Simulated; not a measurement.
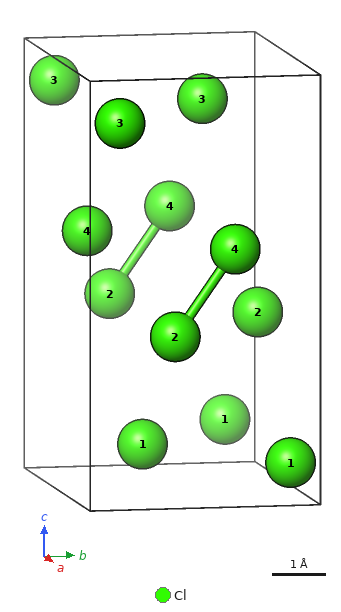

Reference structure: a symmetric starting cell of Cl. The picture is a ball-and-stick view of the conventional cell (2 times the calculation's cell), seen slightly off an axis. Lengths and directions refer to the drawn axes.

Method: DFT LDA, scalar-relativistic, plane waves, PAW. Settings: plane-wave cutoff 420 eV; k-point mesh 8 × 8 × 4; occupations gaussian; smearing width 0.02 eV; no spin polarisation.

The variant: The cell is strained by +1.2 % along c, −2.8 % along a, −6.8 % along b (volume −8.3 %) and atoms are displaced by 0.14 Å relative to the cell: Cl2 0.14 Å along [0 3 −1]. No relaxation follows. The starting cell wasn't computed here and needn't be at equilibrium, so the pressure needn't be due to the change alone.

### What is the effect?

The pressure is −1.2 GPa (not all of it need come from the change, since the unchanged cell can be under pressure at this level too). The principal stresses (compression positive) are −0.7 GPa along a, −1.2 GPa along c, −1.7 GPa along b. The largest forces, 0.33 eV/Å, act on Cl1, Cl2, Cl3 and Cl4; on Cl1 it points along [0 −3 2]. The forces have little in common with the displacements (cosine −0.07). Near-neighbour distances before and after: Cl–Cl 2.021 → 1.995 Å. The space group stays Cmce (No. 64).

Drawn alike, the variant:

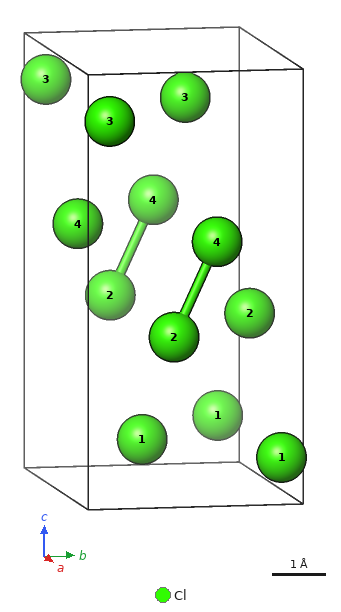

Time and hardware: the LDA single point behind this (4 atoms in its input) needed 10 s of wall time on one thread (processor not recorded). Launch command: `dft run input.yaml --threads 1 --pin off --max-ram 1331MiB --backend cpu --events-out ev --progress --plain --runs-dir out`. The program was a development build.
